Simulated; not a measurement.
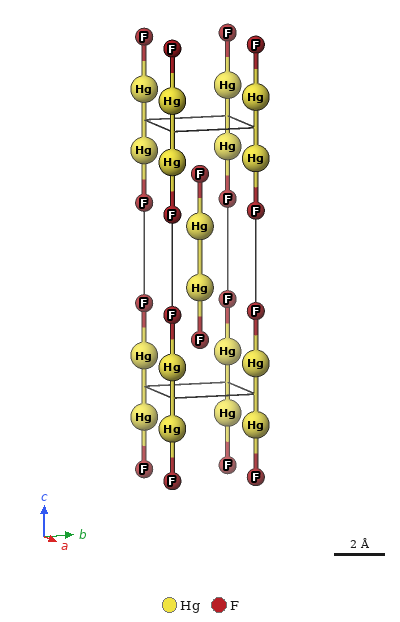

**Figure 1.** The input geometry (ball-and-stick view of the cell 2 times as large as that of the calculation, set on its symmetry axes, seen slightly off an axis).

**Phonon calculation, with input and output: HgF**

The run: phonon calculation of HgF (4 atoms in the cell). Method and program: DFT, PBEsol, PAW with the program's default frozen-core files, scalar-relativistic; harmonic phonons by finite displacements, no spin polarisation.

The structure derives from an entry of the Crystallography Open Database. It belongs to a series of runs on one base structure; here: zone-centre phonons by PAW under 2 GPa.

The input:
```yaml
crystal:
  lattice:
    - [-1.78803476833, 1.78803476833, 5.46518415499]
    - [1.78803476833, -1.78803476833, 5.46518415499]
    - [1.78803476833, 1.78803476833, -5.46518415499]
  atoms:
    - { symbol: Hg, position: [0.115178735005, 0.115178735005, 0.0] }
    - { symbol: Hg, position: [0.884821264995, 0.884821264995, 0.0] }
    - { symbol: F, position: [0.31155022491, 0.31155022491, 0.0] }
    - { symbol: F, position: [0.68844977509, 0.68844977509, 0.0] }
kpoints:
  mp_grid: { grid: [8, 8, 8] }
scf:
  occupations: { method: fixed }
hamiltonian:
  xc: pbesol
  pseudopotentials: { kind: paw }
phonons:
  supercell: [1, 1, 1]
```

Run on 1 thread of Intel Xeon (Granite Rapids), 64 GiB of memory available, shared host.

Command:
```bash
dft run input.yaml --threads 1 --pin off --max-ram 3072MiB --backend cpu --events-out ev --progress --plain --runs-dir out
```

Log:
```
Engine: dft, x86_64-unknown-linux-gnu
Pseudopotentials: kind: paw
Pseudopotential: Hg, paw, valence charge 20, recommended cutoff 420 eV (normal), Hg.paw
Pseudopotential: F, paw, valence charge 7, recommended cutoff 420 eV (normal), F.paw
Functional definition: PBEsol
  exchange = pbesol_x
  correlation = pbesol_c
Crystal: 4 atoms, lattice volume = 69.890 Å³
Basis set: ecut = 420 eV, 1339 PW (Γ), exchange–correlation on 90×90×90 points (8 copies of the dense FFT grid, shifted against one another)
Bands: 33, of which v1, the nominal top of the filled ones, is band 27 counted from 1 (26 counted from 0)
Symmetry: 16 space group operations
k-points: 59 of 512
Non-local potential: Hg, projectors of the file, l = 0: 3, l = 1: 2, l = 2: 2, l = 3: 1
Non-local potential: F, projectors of the file, l = 0: 2, l = 1: 2, l = 2: 1
PAW form: soft (Blöchl's): semilocal exchange-correlation on the pseudo side does not see the compensation charge
PAW frozen core: Hg, regenerated for the run's functional, and the local potential with it (the file was generated under x = pbe(κ = 0.804, μ = 0.2195149727645171), c = pbe(β = 0.06672455060314922))
PAW frozen core: F, regenerated for the run's functional, and the local potential with it (the file was generated under x = pbe(κ = 0.804, μ = 0.2195149727645171), c = pbe(β = 0.06672455060314922))
PAW one-centre angular grid: Hg, 590 points (default); XC on 64 Gauss nodes
PAW one-centre angular grid: F, 110 points (default); XC on 64 Gauss nodes
Initial density: superposition of atomic densities (neutral atoms: chi_scale 0, normalization atom), corrected by the library's trained network
Initial wavefunctions: pseudopotential atomic-orbital guess
Functional: x = pbesol(κ = 0.804, μ = 0.12345679012345678), c = pbesol(β = 0.046)
SCF iter   1: F=—  HF=-28936.053381 eV  |F-HF|=—  |Δ(HF+E_count)|=         —  Δρ=1.59e-2  dr2=1.24e-1  ethr=1.77e-3  ⟨swp⟩=4.9  Hψ=6398  notcnv=0  defer=229
preconditioner: auto → Resta (q_TF=auto, 2.613 Å⁻¹)  ε∞=5.1  [insulator: Δε(μ)=1.447 eV  Ē_g=13.488 eV  n_scr=24 (ndim 8)  ℏωp=27.4 eV  f_vac=0.093  ε∞_Penn≈5.1]
SCF iter   2: F=—  HF=-28936.023626 eV  |F-HF|=—  |Δ(HF+E_count)|=   2.98e-2  Δρ=3.84e-3  dr2=5.70e-3  ethr=2.30e-4  ⟨swp⟩=2.0  Hψ=3662  notcnv=0  defer=232
SCF iter   3: F=—  HF=-28936.022527 eV  |F-HF|=—  |Δ(HF+E_count)|=   1.10e-3  Δρ=1.37e-3  dr2=1.25e-3  ethr=1.05e-5  ⟨swp⟩=2.1  Hψ=3075  notcnv=0  defer=234
SCF iter   4: F=—  HF=-28936.022389 eV  |F-HF|=—  |Δ(HF+E_count)|=   1.38e-4  Δρ=4.00e-4  dr2=1.36e-4  ethr=2.32e-6  ⟨swp⟩=2.3  Hψ=2889  notcnv=0  defer=223
SCF iter   5: F=—  HF=-28936.022399 eV  |F-HF|=—  |Δ(HF+E_count)|=   9.88e-6  Δρ=8.03e-5  dr2=5.72e-6  ethr=2.52e-7  ⟨swp⟩=2.1  Hψ=2619  notcnv=0  defer=80
SCF iter   6: F=—  HF=-28936.022398 eV  |F-HF|=—  |Δ(HF+E_count)|=   1.45e-6  Δρ=1.58e-5  dr2=2.72e-7  ethr=1.06e-8  ⟨swp⟩=2.0  Hψ=2870  notcnv=0  defer=80
SCF iter   7: F=—  HF=-28936.022335 eV  |F-HF|=—  |Δ(HF+E_count)|=   6.28e-5  Δρ=4.79e-6  dr2=2.55e-8  ethr=5.03e-10  ⟨swp⟩=2.0  Hψ=2856  notcnv=0  defer=80
SCF iter   8: F=—  HF=-28936.022335 eV  |F-HF|=—  |Δ(HF+E_count)|=   4.08e-8  Δρ=1.33e-6  dr2=1.48e-9  ethr=4.72e-11  ⟨swp⟩=2.0  Hψ=2870  notcnv=0  defer=80
SCF iter   9: F=-28936.022335 eV  HF=-28936.022335 eV  |F-HF|=3.64e-11  |Δ(HF+E_count)|=   2.72e-9  Δρ=2.79e-7  dr2=4.47e-11  ethr=1.00e-12  ⟨swp⟩=8.8  Hψ=9879  notcnv=0
SCF 1 converged in 9 iterations: F = -28936.022335 eV  dr2 = 4.47e-11
  greatest PAW one-centre occupation: 1.000 electrons in one spin orbital (limit 2), on the Hg atom at site 1 (counted from 0), in its partial waves of l = 0
Symmetry: 2 space group operations
k-points: 150 of 512 (time reversal used)
Initial density: handed on by an earlier stage of this run
Initial wavefunctions: those handed on with the density
iter 1 solved again at ethr=8.95e-8 eV; its pass at ethr=3.10e-3 eV (dr2=4.83e-5 eV) is discarded
SCF iter   1: F=—  HF=-28936.022414 eV  |F-HF|=—  |Δ(HF+E_count)|=         —  Δρ=2.19e-4  dr2=1.40e-5  ethr=8.95e-8  ⟨swp⟩=3.0  Hψ=21728  notcnv=0  defer=573
preconditioner: auto → Resta (q_TF=auto, 2.613 Å⁻¹)  ε∞=5.1  [insulator: Δε(μ)=1.346 eV  Ē_g=13.585 eV  n_scr=24 (ndim 8)  ℏωp=27.4 eV  f_vac=0.086  ε∞_Penn≈5.1]
SCF iter   2: F=—  HF=-28936.022392 eV  |F-HF|=—  |Δ(HF+E_count)|=   2.16e-5  Δρ=1.11e-4  dr2=3.04e-6  ethr=2.60e-8  ⟨swp⟩=2.0  Hψ=7246  notcnv=0  defer=195
SCF iter   3: F=—  HF=-28936.022331 eV  |F-HF|=—  |Δ(HF+E_count)|=   6.14e-5  Δρ=9.69e-6  dr2=3.47e-8  ethr=5.63e-9  ⟨swp⟩=2.0  Hψ=7073  notcnv=0  defer=195
SCF iter   4: F=—  HF=-28936.022331 eV  |F-HF|=—  |Δ(HF+E_count)|=   5.44e-9  Δρ=4.91e-6  dr2=1.10e-8  ethr=6.43e-11  ⟨swp⟩=2.0  Hψ=7614  notcnv=0  defer=195
SCF iter   5: F=—  HF=-28936.022331 eV  |F-HF|=—  |Δ(HF+E_count)|=   1.95e-9  Δρ=1.43e-6  dr2=1.22e-9  ethr=2.04e-11  ⟨swp⟩=2.0  Hψ=7602  notcnv=0  defer=195
SCF iter   6: F=—  HF=-28936.022331 eV  |F-HF|=—  |Δ(HF+E_count)|=  1.89e-10  Δρ=3.50e-7  dr2=6.99e-11  ethr=2.26e-12  ⟨swp⟩=2.5  Hψ=7256  notcnv=0  defer=195
SCF iter   7: F=-28936.022331 eV  HF=-28936.022331 eV  |F-HF|=3.64e-12  |Δ(HF+E_count)|=  3.64e-11  Δρ=8.75e-8  dr2=4.11e-12  ethr=1.00e-12  ⟨swp⟩=5.0  Hψ=20265  notcnv=0
SCF 2 converged in 7 iterations: F = -28936.022331 eV  dr2 = 4.11e-12
Symmetry: 8 space group operations
k-points: 59 of 512 (time reversal used)
iter 1 solved again at ethr=8.06e-8 eV; its pass at ethr=3.10e-3 eV (dr2=4.35e-5 eV) is discarded
SCF iter   1: F=—  HF=-28936.022361 eV  |F-HF|=—  |Δ(HF+E_count)|=         —  Δρ=3.14e-4  dr2=4.78e-5  ethr=8.06e-8  ⟨swp⟩=3.0  Hψ=8637  notcnv=0  defer=216
preconditioner: auto → Resta (q_TF=auto, 2.613 Å⁻¹)  ε∞=5.1  [insulator: Δε(μ)=1.340 eV  Ē_g=13.586 eV  n_scr=24 (ndim 8)  ℏωp=27.4 eV  f_vac=0.086  ε∞_Penn≈5.1]
SCF iter   2: F=—  HF=-28936.022325 eV  |F-HF|=—  |Δ(HF+E_count)|=   3.56e-5  Δρ=1.53e-4  dr2=8.17e-6  ethr=8.06e-8  ⟨swp⟩=2.2  Hψ=2603  notcnv=0  defer=80
SCF iter   3: F=—  HF=-28936.022329 eV  |F-HF|=—  |Δ(HF+E_count)|=   3.60e-6  Δρ=3.89e-5  dr2=7.37e-7  ethr=1.51e-8  ⟨swp⟩=2.1  Hψ=2869  notcnv=0  defer=80
SCF iter   4: F=—  HF=-28936.022267 eV  |F-HF|=—  |Δ(HF+E_count)|=   6.21e-5  Δρ=1.97e-5  dr2=1.44e-7  ethr=1.36e-9  ⟨swp⟩=2.0  Hψ=2985  notcnv=0  defer=80
SCF iter   5: F=—  HF=-28936.022267 eV  |F-HF|=—  |Δ(HF+E_count)|=   1.97e-8  Δρ=8.27e-6  dr2=2.68e-8  ethr=2.67e-10  ⟨swp⟩=2.3  Hψ=2415  notcnv=0  defer=80
SCF iter   6: F=—  HF=-28936.022267 eV  |F-HF|=—  |Δ(HF+E_count)|=   2.44e-9  Δρ=2.57e-6  dr2=3.48e-9  ethr=4.96e-11  ⟨swp⟩=2.0  Hψ=2974  notcnv=0  defer=80
SCF iter   7: F=—  HF=-28936.022267 eV  |F-HF|=—  |Δ(HF+E_count)|=  1.27e-10  Δρ=6.96e-7  dr2=3.14e-10  ethr=6.44e-12  ⟨swp⟩=2.0  Hψ=2975  notcnv=0  defer=80
SCF iter   8: F=—  HF=-28936.022267 eV  |F-HF|=—  |Δ(HF+E_count)|=  1.16e-10  Δρ=1.71e-7  dr2=2.45e-11  ethr=1.00e-12  ⟨swp⟩=2.3  Hψ=2985  notcnv=0  defer=80
SCF iter   9: F=-28936.022267 eV  HF=-28936.022267 eV  |F-HF|=2.55e-11  |Δ(HF+E_count)|=    0.00e0  Δρ=4.06e-8  dr2=1.05e-12  ethr=1.00e-12  ⟨swp⟩=5.1  Hψ=7909  notcnv=0
SCF 3 converged in 9 iterations: F = -28936.022267 eV  dr2 = 1.05e-12
  greatest PAW one-centre occupation: 1.000 electrons in one spin orbital (limit 2), on the Hg atom at site 0 (counted from 0), in its partial waves of l = 0
iter 1 solved again at ethr=6.60e-12 eV; its pass at ethr=3.10e-3 eV (dr2=3.56e-9 eV) is discarded
SCF iter   1: F=—  HF=-28936.022286 eV  |F-HF|=—  |Δ(HF+E_count)|=         —  Δρ=5.12e-6  dr2=4.79e-9  ethr=6.60e-12  ⟨swp⟩=2.2  Hψ=7884  notcnv=0  defer=80
preconditioner: auto → Resta (q_TF=auto, 2.613 Å⁻¹)  ε∞=5.1  [insulator: Δε(μ)=1.351 eV  Ē_g=13.583 eV  n_scr=24 (ndim 8)  ℏωp=27.4 eV  f_vac=0.085  ε∞_Penn≈5.1]
SCF iter   2: F=—  HF=-28936.022268 eV  |F-HF|=—  |Δ(HF+E_count)|=   1.89e-5  Δρ=2.49e-6  dr2=1.14e-9  ethr=6.60e-12  ⟨swp⟩=3.0  Hψ=3677  notcnv=0  defer=80
SCF iter   3: F=—  HF=-28936.022268 eV  |F-HF|=—  |Δ(HF+E_count)|=  1.16e-10  Δρ=1.20e-6  dr2=1.94e-10  ethr=2.11e-12  ⟨swp⟩=2.0  Hψ=2943  notcnv=0  defer=80
SCF iter   4: F=—  HF=-28936.022268 eV  |F-HF|=—  |Δ(HF+E_count)|=  3.27e-11  Δρ=3.00e-7  dr2=1.93e-11  ethr=1.00e-12  ⟨swp⟩=1.0  Hψ=1866  notcnv=0  defer=80
SCF iter   5: F=-28936.022268 eV  HF=-28936.022268 eV  |F-HF|=0.00e0  |Δ(HF+E_count)|=  1.82e-11  Δρ=6.52e-8  dr2=2.20e-12  ethr=1.00e-12  ⟨swp⟩=5.0  Hψ=7614  notcnv=0
SCF 4 converged in 5 iterations: F = -28936.022268 eV  dr2 = 2.20e-12
iter 1 solved again at ethr=1.15e-7 eV; its pass at ethr=3.10e-3 eV (dr2=6.23e-5 eV) is discarded
SCF iter   1: F=—  HF=-28936.022427 eV  |F-HF|=—  |Δ(HF+E_count)|=         —  Δρ=3.50e-4  dr2=4.08e-5  ethr=1.15e-7  ⟨swp⟩=2.0  Hψ=18317  notcnv=0  defer=197
SCF iter   2: F=—  HF=-28936.022391 eV  |F-HF|=—  |Δ(HF+E_count)|=   3.60e-5  Δρ=1.52e-4  dr2=8.94e-6  ethr=7.55e-8  ⟨swp⟩=2.0  Hψ=5461  notcnv=0  defer=195
SCF iter   3: F=—  HF=-28936.022388 eV  |F-HF|=—  |Δ(HF+E_count)|=   2.81e-6  Δρ=1.93e-5  dr2=1.09e-7  ethr=1.66e-8  ⟨swp⟩=2.0  Hψ=7581  notcnv=0  defer=195
SCF iter   4: F=—  HF=-28936.022328 eV  |F-HF|=—  |Δ(HF+E_count)|=   5.96e-5  Δρ=6.54e-6  dr2=2.03e-8  ethr=2.02e-10  ⟨swp⟩=2.0  Hψ=7007  notcnv=0  defer=195
SCF iter   5: F=—  HF=-28936.022328 eV  |F-HF|=—  |Δ(HF+E_count)|=   3.17e-9  Δρ=2.58e-6  dr2=3.55e-9  ethr=3.76e-11  ⟨swp⟩=2.0  Hψ=7594  notcnv=0  defer=195
SCF iter   6: F=—  HF=-28936.022328 eV  |F-HF|=—  |Δ(HF+E_count)|=  3.31e-10  Δρ=7.60e-7  dr2=2.85e-10  ethr=6.58e-12  ⟨swp⟩=2.0  Hψ=7418  notcnv=0  defer=195
SCF iter   7: F=—  HF=-28936.022328 eV  |F-HF|=—  |Δ(HF+E_count)|=  1.82e-10  Δρ=5.24e-7  dr2=1.18e-10  ethr=1.00e-12  ⟨swp⟩=2.0  Hψ=7602  notcnv=0  defer=195
SCF iter   8: F=-28936.022328 eV  HF=-28936.022328 eV  |F-HF|=1.09e-11  |Δ(HF+E_count)|=  1.09e-11  Δρ=9.85e-8  dr2=4.73e-12  ethr=1.00e-12  ⟨swp⟩=4.7  Hψ=20408  notcnv=0
SCF 5 converged in 8 iterations: F = -28936.022328 eV  dr2 = 4.73e-12
iter 1 solved again at ethr=1.57e-7 eV; its pass at ethr=3.10e-3 eV (dr2=8.48e-5 eV) is discarded
SCF iter   1: F=—  HF=-28936.022412 eV  |F-HF|=—  |Δ(HF+E_count)|=         —  Δρ=3.68e-4  dr2=5.40e-5  ethr=1.57e-7  ⟨swp⟩=2.0  Hψ=7227  notcnv=0  defer=91
preconditioner: auto → Resta (q_TF=auto, 2.613 Å⁻¹)  ε∞=5.1  [insulator: Δε(μ)=1.340 eV  Ē_g=13.583 eV  n_scr=24 (ndim 8)  ℏωp=27.4 eV  f_vac=0.085  ε∞_Penn≈5.1]
SCF iter   2: F=—  HF=-28936.022383 eV  |F-HF|=—  |Δ(HF+E_count)|=   2.92e-5  Δρ=1.75e-4  dr2=1.23e-5  ethr=1.00e-7  ⟨swp⟩=2.3  Hψ=2411  notcnv=0  defer=77
SCF iter   3: F=—  HF=-28936.022365 eV  |F-HF|=—  |Δ(HF+E_count)|=   1.78e-5  Δρ=6.21e-5  dr2=1.59e-6  ethr=2.28e-8  ⟨swp⟩=2.0  Hψ=2901  notcnv=0  defer=77
SCF iter   4: F=—  HF=-28936.022312 eV  |F-HF|=—  |Δ(HF+E_count)|=   5.30e-5  Δρ=1.60e-5  dr2=1.09e-7  ethr=2.94e-9  ⟨swp⟩=2.0  Hψ=2969  notcnv=0  defer=77
SCF iter   5: F=—  HF=-28936.022312 eV  |F-HF|=—  |Δ(HF+E_count)|=   1.20e-8  Δρ=6.75e-6  dr2=2.93e-8  ethr=2.02e-10  ⟨swp⟩=2.1  Hψ=2872  notcnv=0  defer=77
SCF iter   6: F=—  HF=-28936.022312 eV  |F-HF|=—  |Δ(HF+E_count)|=   4.21e-9  Δρ=2.26e-6  dr2=4.32e-9  ethr=5.43e-11  ⟨swp⟩=2.0  Hψ=2904  notcnv=0  defer=77
SCF iter   7: F=—  HF=-28936.022312 eV  |F-HF|=—  |Δ(HF+E_count)|=   1.04e-9  Δρ=8.66e-7  dr2=4.96e-10  ethr=8.01e-12  ⟨swp⟩=2.0  Hψ=2986  notcnv=0  defer=77
SCF iter   8: F=—  HF=-28936.022312 eV  |F-HF|=—  |Δ(HF+E_count)|=  2.69e-10  Δρ=2.43e-7  dr2=3.95e-11  ethr=1.00e-12  ⟨swp⟩=2.0  Hψ=2816  notcnv=0  defer=77
SCF iter   9: F=-28936.022312 eV  HF=-28936.022312 eV  |F-HF|=3.64e-12  |Δ(HF+E_count)|=  7.28e-11  Δρ=6.50e-8  dr2=3.52e-12  ethr=1.00e-12  ⟨swp⟩=5.4  Hψ=8000  notcnv=0
SCF 6 converged in 9 iterations: F = -28936.022312 eV  dr2 = 3.52e-12
iter 1 solved again at ethr=3.17e-11 eV; its pass at ethr=3.10e-3 eV (dr2=1.71e-8 eV) is discarded
SCF iter   1: F=—  HF=-28936.022332 eV  |F-HF|=—  |Δ(HF+E_count)|=         —  Δρ=8.46e-6  dr2=1.33e-8  ethr=3.17e-11  ⟨swp⟩=2.3  Hψ=7317  notcnv=0  defer=80
preconditioner: auto → Resta (q_TF=auto, 2.613 Å⁻¹)  ε∞=5.1  [insulator: Δε(μ)=1.351 eV  Ē_g=13.585 eV  n_scr=24 (ndim 8)  ℏωp=27.4 eV  f_vac=0.086  ε∞_Penn≈5.1]
SCF iter   2: F=—  HF=-28936.022312 eV  |F-HF|=—  |Δ(HF+E_count)|=   1.94e-5  Δρ=3.57e-6  dr2=2.19e-9  ethr=2.46e-11  ⟨swp⟩=2.1  Hψ=3347  notcnv=0  defer=80
SCF iter   3: F=—  HF=-28936.022312 eV  |F-HF|=—  |Δ(HF+E_count)|=  4.00e-11  Δρ=2.06e-6  dr2=3.47e-10  ethr=4.05e-12  ⟨swp⟩=2.0  Hψ=2890  notcnv=0  defer=80
SCF iter   4: F=—  HF=-28936.022312 eV  |F-HF|=—  |Δ(HF+E_count)|=  2.47e-10  Δρ=2.83e-7  dr2=3.16e-11  ethr=1.00e-12  ⟨swp⟩=2.3  Hψ=2806  notcnv=0  defer=80
SCF iter   5: F=—  HF=-28936.022312 eV  |F-HF|=—  |Δ(HF+E_count)|=  7.28e-12  Δρ=1.45e-7  dr2=8.60e-12  ethr=1.00e-12  ⟨swp⟩=5.2  Hψ=7814  notcnv=0
SCF iter   6: F=-28936.022312 eV  HF=-28936.022312 eV  |F-HF|=1.82e-11  |Δ(HF+E_count)|=  1.09e-11  Δρ=5.96e-8  dr2=1.65e-12  ethr=1.00e-12  ⟨swp⟩=5.0  Hψ=6908  notcnv=0
SCF 7 converged in 6 iterations: F = -28936.022312 eV  dr2 = 1.65e-12
SCF converged after 9 iterations
Free energy (F): -28936.022335 eV
Harris-Foulkes:  -28936.022335 eV  (|F-HF|=3.64e-11)
Internal energy: -28936.022335 eV  (E = F + TS)
E sigma→0 (E₀):  -28936.022335 eV
Fermi energy:    8.714996 eV
--- Per-component energies (eV) ---
  E_band       = -936.026490
  E_kinetic    = 1617.885989
  E_local      = -6726.086271  (includes V_loc(G=0)·N_el)
  E_nonlocal   = 303.276559
  E_hartree    = 2805.697599
  E_xc         = -592.909017
  E_vxc        = -723.226268  (∫ρ·V_xc dr)
  E_paw        = -19988.972515  (= ΣΔE_a)
  E_vpaw       = -1019.277991  (= ΣTr[D̂ρ^β])
  E_aug_tail   = 0.005953  (compensation charges beyond the density's cutoff)
  E_ewald      = -6355.662820
  E_core_change = 0.742188  (= ΣΔE_core)
  E_smearing   = -0.000000  (= −TS)
  E_closure    = -0.000000  (closes the sum)
  Σ components = -28936.022335   (vs F -28936.022335, Δ=0.00e0)
--- Forces (eV/Å), atoms counted from 1 ---
  atom   1  Hg     0.00000000    -0.00000000    -0.00019464
  atom   2  Hg     0.00000000    -0.00000000     0.00019464
  atom   3  F      0.00000000     0.00000000    -0.00010434
  atom   4  F     -0.00000000     0.00000000     0.00010434
  max |Σ_I F_I| component: 3.47e-18 eV/Å
--- Band table (eV; the first three rows and the last of 59) ---
  k-point 0: bands = ["-104.0628", "-104.0524", "-52.6794", "-52.4840", "-52.4324", "-52.4324", "-52.4152", "-52.4152", "-13.0666", "-12.5814", "1.7464", "3.6018", "3.6018", "3.6683", "3.7838", "3.7838", "3.8574", "4.1318", "4.3306", "4.5656", "4.7617", "4.8751", "6.1963", "6.3086", "6.3086", "6.4051", "6.4051", "12.4239", "14.6775", "18.5893", "18.5893", "20.9584", "21.8355"]
  k-point 1: bands = ["-104.0628", "-104.0524", "-52.6792", "-52.4840", "-52.4330", "-52.4330", "-52.4157", "-52.4157", "-13.0196", "-12.6033", "1.7904", "3.4632", "3.5406", "3.5427", "3.7008", "3.7814", "4.0647", "4.0933", "4.0945", "4.5947", "4.8336", "4.9829", "5.7688", "6.3218", "6.4076", "6.6469", "7.2320", "12.5941", "15.0711", "17.1704", "17.2445", "19.6617", "20.8265"]
  k-point 2: bands = ["-104.0627", "-104.0524", "-52.6788", "-52.4842", "-52.4345", "-52.4343", "-52.4170", "-52.4168", "-12.9087", "-12.6605", "1.8732", "3.0065", "3.2970", "3.4642", "3.7609", "3.8454", "3.9804", "4.0277", "4.3601", "4.6787", "4.9404", "5.1120", "5.9893", "6.3034", "6.3777", "7.1360", "7.9718", "13.0267", "15.2020", "15.3239", "16.6699", "18.2180", "18.5404"]
  k-point 58: bands = ["-104.0627", "-104.0525", "-52.6780", "-52.4855", "-52.4328", "-52.4328", "-52.4148", "-52.4148", "-13.0549", "-12.5875", "1.9964", "2.9566", "3.0500", "3.0500", "3.5706", "3.9618", "4.0681", "4.3827", "4.5113", "4.8340", "4.8340", "5.8295", "5.8295", "6.3182", "6.3182", "6.4260", "7.4873", "10.0615", "16.8662", "18.9480", "18.9480", "20.4874", "20.7765"]
--- Phonons: 6 displaced members + reference (amplitude 0.0025 Å, Σ member SCF iterations 44) ---
  symmetry images taken by strict's conditions (phonons.symmetry_images: auto; settled by no image being taken that strict refuses)
  ASR residual: 3.391e-4 → 0.000e0 eV/Å²; symmetrization residual: 2.805e-4 eV/Å²
  largest component of a force at the reference: 1.9e-4 eV/Å
  ASR residual per site (eV/Å²): 3.39e-4 3.39e-4 1.63e-4 1.63e-4
  Γ frequencies (cm⁻¹): 0.00 0.00 0.00 43.76 43.76 119.23 119.23 192.78 220.87 220.87 334.63 339.57
  density of states and harmonic sums: on the 18×18×24 q-mesh, interpolated from the force constants of a 1×1×1 supercell (no non-analytic term)
  largest difference from the sums on the solved wave vectors: F 8.23e-1 eV, S 1.08e-3 and C_V 2.58e-4 eV/K
  zero-point energy: 0.107290 eV/cell   skipped modes (ω ≤ 0): 3   left out of the sums: 3.22e-5 of the cell's modes: C_V's classical limit lies that fraction below 3 k_B per atom; for a crystal, a wire or a layer, F and S can be off by more, and a phonons.interpolated_qmesh denser along its periods is the remedy for the sampling
```

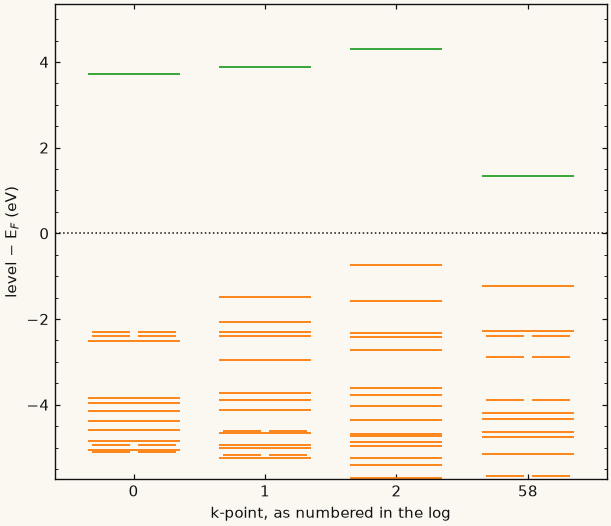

**Figure 2.** Kohn–Sham levels near the Fermi level (dotted) at the few k-points that the log prints; levels within 0.02 eV of each other stand side by side. Among these points the highest filled and lowest empty levels are 2.09 eV apart; the gap on the full mesh, 1.35 eV, has an edge at a point that isn't printed.

Summary:

| quantity | value |
| --- | --- |
| outcome | converged |
| space group (tolerance 0.01 Å) | I4/mmm (139) |
| electrons treated | 54 |
| free energy | −28936.0223 eV |
| Fermi energy | 8.715 eV |
| gap on the k-point mesh | 1.35 eV |
| largest force (length of the vector) | under 0.001 eV/Å |
| wall time | 54 s |
| peak memory | 0.64 GiB |

Remarks:

Spin–orbit coupling is left out, which matters for Hg.
